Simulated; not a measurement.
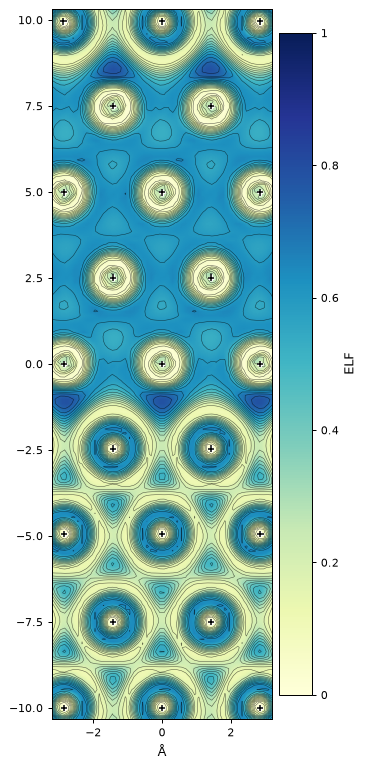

The ELF on a plane through atoms (crosses mark nuclei in the plane).

Level of theory: DFT PBE, scalar-relativistic, plane waves, PAW.

Candidates:
A. TiAl (interface cell), a = 2.86 Å, b = 2.86 Å, c = 22.99 Å, α = 90.00°, β = 60.21°, γ = 120.00°. Computed pressure about 2 GPa in this cell; computed without spin polarisation.
B. Ag (slab), a = 2.93 Å, b = 2.93 Å, c = 24.60 Å, α = 90.00°, β = 90.00°, γ = 120.00°. Computed without spin polarisation.
C. ZrO₂, a = 5.27 Å, b = 5.05 Å, c = 5.07 Å, α = 90.00°, β = 90.00°, γ = 90.00°. Space group Pca2₁; changed on purpose from its base cell (volume × 0.97, shape and atoms relaxed); computed pressure about 6 GPa in this cell.

Which system is this?

Candidate A: TiAl on the (010) plane of the calculation cell, which holds Al and Ti. Ti–Al (2.85 Å): the ELF is about 0.40 at the midpoint. Ti–Ti (2.86 Å): the ELF is about 0.20 at the midpoint (no shared electron pair shows on this line).

Time and hardware: 3 timed runs behind this (inputs of 5 to 12 atoms) needed 23 s to 3 min of wall time each, on 1 to 2 threads of Intel Xeon Platinum 8259CL (Skylake/Cascade Lake) or Intel Xeon Platinum 8488C (Sapphire Rapids). The hosts were shared, and the program was a development build.
